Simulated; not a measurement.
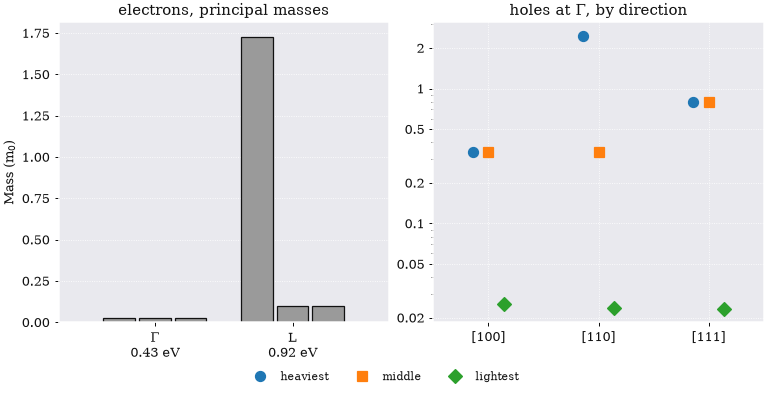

Effective masses at the band extrema of zincblende GaAs, space group F-43m (No. 216), 2 atoms in the primitive cell, in a cell relaxed beforehand (cubic a = 5.658 Å), in units of the free-electron mass, from finite differences of the levels. Left, the three principal masses of each conduction valley, with its energy above the valence top; right, the masses of the bands that meet at the valence top.

PBEsol, all-electron LAPW, no spin polarisation, no spin-orbit coupling, 8×8×8 k mesh.

What are the masses of the lowest valley?

Answer. It lies at Γ, 0.43 eV above the valence top, and is isotropic with m* = 0.0254.

How do the hole masses depend on direction?

Answer. Along [100] 0.341, 0.341 and 0.0253; along [110] 2.45, 0.341 and 0.0238; along [111] 0.801, 0.801 and 0.0234.

| valley | energy (eV) | valleys | m1 | m2 | m3 |
| --- | --- | --- | --- | --- | --- |
| Γ | 0.43 | 1 | 0.0254 | 0.0254 | 0.0254 |
| L | 0.92 | 4 | 1.73 | 0.099 | 0.099 |

Spin-orbit coupling is left out, which matters for As. LDA, GGA and most meta-GGA functionals understate gaps. Without spin-orbit coupling the bands that meet at the top aren't the heavy and light holes of experiment. An understated gap makes light masses too light.

Run time: the run behind this (2 atoms in its input) needed 19 s (wall time) on one thread of Arm Neoverse V1, with a peak memory of 0.28 GiB. Command: `dft run input.yaml --threads 1 --pin off --max-ram 3072MiB --backend cpu --events-out ev --progress --plain --runs-dir out`. The host was shared, so the time is rough. The program was a development build.
